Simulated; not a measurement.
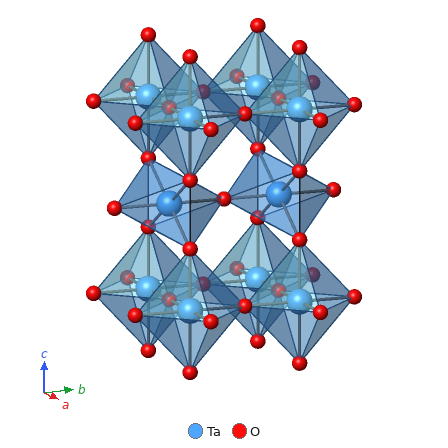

System: Ta₂O₅, space group Pmmm (No. 47). The picture shows the conventional cell.

Input file:
```
crystal:
  lattice:
    - [3.6700170988, 0.0, 0.0]
    - [0.0, 3.8590138295, 0.0]
    - [0.0, 0.0, 6.4332676041]
  atoms:
    - { symbol: Ta, position: [0.5, 0.0, 0.5] }
    - { symbol: Ta, position: [0.0, 0.0, 0.0] }
    - { symbol: O, position: [0.0, 0.0, 0.3207509779] }
    - { symbol: O, position: [0.0, 0.0, 0.6792490221] }
    - { symbol: O, position: [0.5, 0.5, 0.5] }
    - { symbol: O, position: [0.5, 0.0, 0.0] }
    - { symbol: O, position: [0.0, 0.5, 0.0] }
basis:
  ecutwfc: 420
kpoints:
  mp_grid: { grid: [10, 10, 6] }
hamiltonian:
  xc: pbesol
scf:
  occupations: { method: fixed }
output:
  eigenvalues: true
phonons:
  method: dfpt
  dielectric: true
  rigid_motions: translations
  eigenvectors: true
```

Run as:
```bash
dft run input.yaml --threads 2 --pin off --max-ram 7168MiB --backend cpu --events-out ev --progress --plain --runs-dir out
```

Method: optical phonons of an insulator on the approach to the zone centre along x, y and z with the field of polar modes, imaginary frequencies are negative; plane waves with PAW datasets. Level: PBEsol, no spin polarisation.

wave cutoff 420 eV; k mesh 10×10×6; occupations fixed; pressure 0 GPa.

What does the calculation give for the polar optical modes, transverse and longitudinal, for each direction of approach to the zone centre?

Imaginary modes appear, the softest at 394.9i cm⁻¹, so the structure is dynamically unstable. Along x the polar lines lie at 51.9, 153.3, 381.4, 433.3, 438.7, 578.8, 1035.4 cm⁻¹; along y the polar lines lie at 200.0, 304.1, 365.9, 381.4, 494.9, 870.5, 917.9 cm⁻¹; along z the polar lines lie at 51.9, 153.3, 200.0, 304.1, 438.7, 578.8, 587.1, 870.5 cm⁻¹ (lines above 2 % of the strongest).

```json
{"at": "x", "frequency (cm⁻¹)": "-394.9", "dipole strength ((D/Å)²/amu)": "16.8"}
{"at": "x", "frequency (cm⁻¹)": "-271.7", "dipole strength ((D/Å)²/amu)": "38.5"}
{"at": "x", "frequency (cm⁻¹)": "-141.9", "dipole strength ((D/Å)²/amu)": "25.5"}
{"at": "x", "frequency (cm⁻¹)": "-85.9", "dipole strength ((D/Å)²/amu)": "3.33"}
{"at": "x", "frequency (cm⁻¹)": "51.9", "dipole strength ((D/Å)²/amu)": "7.36"}
{"at": "x", "frequency (cm⁻¹)": "93.3", "dipole strength ((D/Å)²/amu)": "0.13"}
{"at": "x", "frequency (cm⁻¹)": "133.9", "dipole strength ((D/Å)²/amu)": "1.01"}
{"at": "x", "frequency (cm⁻¹)": "153.3", "dipole strength ((D/Å)²/amu)": "92.9"}
{"at": "x", "frequency (cm⁻¹)": "207.9", "dipole strength ((D/Å)²/amu)": "0.708"}
{"at": "x", "frequency (cm⁻¹)": "277.1", "dipole strength ((D/Å)²/amu)": "0"}
{"at": "x", "frequency (cm⁻¹)": "279.2", "dipole strength ((D/Å)²/amu)": "2.19"}
{"at": "x", "frequency (cm⁻¹)": "299.6", "dipole strength ((D/Å)²/amu)": "0"}
{"at": "x", "frequency (cm⁻¹)": "381.4", "dipole strength ((D/Å)²/amu)": "23.7"}
{"at": "x", "frequency (cm⁻¹)": "433.3", "dipole strength ((D/Å)²/amu)": "35.9"}
{"at": "x", "frequency (cm⁻¹)": "438.7", "dipole strength ((D/Å)²/amu)": "25.2"}
{"at": "x", "frequency (cm⁻¹)": "578.8", "dipole strength ((D/Å)²/amu)": "64.9"}
{"at": "x", "frequency (cm⁻¹)": "772.1", "dipole strength ((D/Å)²/amu)": "0"}
{"at": "x", "frequency (cm⁻¹)": "1035.4", "dipole strength ((D/Å)²/amu)": "116"}
{"at": "y", "frequency (cm⁻¹)": "-394.9", "dipole strength ((D/Å)²/amu)": "16.8"}
{"at": "y", "frequency (cm⁻¹)": "-292.8", "dipole strength ((D/Å)²/amu)": "68.6"}
{"at": "y", "frequency (cm⁻¹)": "-232.0", "dipole strength ((D/Å)²/amu)": "0.948"}
{"at": "y", "frequency (cm⁻¹)": "-141.9", "dipole strength ((D/Å)²/amu)": "25.5"}
{"at": "y", "frequency (cm⁻¹)": "64.6", "dipole strength ((D/Å)²/amu)": "0.03"}
{"at": "y", "frequency (cm⁻¹)": "93.3", "dipole strength ((D/Å)²/amu)": "0.13"}
{"at": "y", "frequency (cm⁻¹)": "103.0", "dipole strength ((D/Å)²/amu)": "2.86"}
{"at": "y", "frequency (cm⁻¹)": "200.0", "dipole strength ((D/Å)²/amu)": "12.9"}
{"at": "y", "frequency (cm⁻¹)": "207.9", "dipole strength ((D/Å)²/amu)": "0.708"}
{"at": "y", "frequency (cm⁻¹)": "277.1", "dipole strength ((D/Å)²/amu)": "0"}
{"at": "y", "frequency (cm⁻¹)": "299.6", "dipole strength ((D/Å)²/amu)": "0"}
{"at": "y", "frequency (cm⁻¹)": "304.1", "dipole strength ((D/Å)²/amu)": "5.87"}
{"at": "y", "frequency (cm⁻¹)": "365.9", "dipole strength ((D/Å)²/amu)": "6.12"}
{"at": "y", "frequency (cm⁻¹)": "381.4", "dipole strength ((D/Å)²/amu)": "23.7"}
{"at": "y", "frequency (cm⁻¹)": "494.9", "dipole strength ((D/Å)²/amu)": "5.59"}
{"at": "y", "frequency (cm⁻¹)": "772.1", "dipole strength ((D/Å)²/amu)": "0"}
{"at": "y", "frequency (cm⁻¹)": "870.5", "dipole strength ((D/Å)²/amu)": "68"}
{"at": "y", "frequency (cm⁻¹)": "917.9", "dipole strength ((D/Å)²/amu)": "216"}
{"at": "z", "frequency (cm⁻¹)": "-354.8", "dipole strength ((D/Å)²/amu)": "2.39"}
{"at": "z", "frequency (cm⁻¹)": "-292.8", "dipole strength ((D/Å)²/amu)": "68.6"}
{"at": "z", "frequency (cm⁻¹)": "-271.7", "dipole strength ((D/Å)²/amu)": "38.5"}
{"at": "z", "frequency (cm⁻¹)": "51.9", "dipole strength ((D/Å)²/amu)": "7.36"}
{"at": "z", "frequency (cm⁻¹)": "92.1", "dipole strength ((D/Å)²/amu)": "0.02"}
{"at": "z", "frequency (cm⁻¹)": "103.0", "dipole strength ((D/Å)²/amu)": "2.86"}
{"at": "z", "frequency (cm⁻¹)": "153.3", "dipole strength ((D/Å)²/amu)": "92.9"}
{"at": "z", "frequency (cm⁻¹)": "190.5", "dipole strength ((D/Å)²/amu)": "2.01"}
{"at": "z", "frequency (cm⁻¹)": "200.0", "dipole strength ((D/Å)²/amu)": "12.9"}
{"at": "z", "frequency (cm⁻¹)": "233.7", "dipole strength ((D/Å)²/amu)": "3.81"}
{"at": "z", "frequency (cm⁻¹)": "277.1", "dipole strength ((D/Å)²/amu)": "0"}
{"at": "z", "frequency (cm⁻¹)": "299.6", "dipole strength ((D/Å)²/amu)": "0"}
{"at": "z", "frequency (cm⁻¹)": "304.1", "dipole strength ((D/Å)²/amu)": "5.87"}
{"at": "z", "frequency (cm⁻¹)": "438.7", "dipole strength ((D/Å)²/amu)": "25.2"}
{"at": "z", "frequency (cm⁻¹)": "578.8", "dipole strength ((D/Å)²/amu)": "64.9"}
{"at": "z", "frequency (cm⁻¹)": "587.1", "dipole strength ((D/Å)²/amu)": "58.7"}
{"at": "z", "frequency (cm⁻¹)": "772.1", "dipole strength ((D/Å)²/amu)": "0"}
{"at": "z", "frequency (cm⁻¹)": "870.5", "dipole strength ((D/Å)²/amu)": "68"}
```

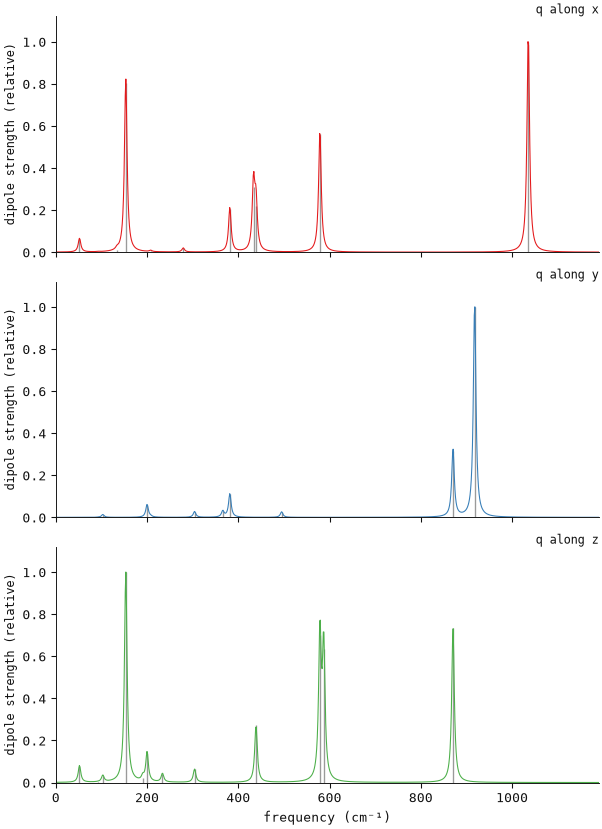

Lines are broadened by Lorentzians of 6.8 cm⁻¹ full width; each panel is scaled to its strongest line. Modes with imaginary frequency are left out of the spectrum.

Limits of the calculation: a crossing between the sampled k points may be missed.

Time and hardware: the PBEsol phonon run behind this needed 12 min on 2 threads of Intel Xeon Platinum 8488C (Sapphire Rapids), with a peak memory of 3.7 GiB. The host was shared, and the program was a development build.
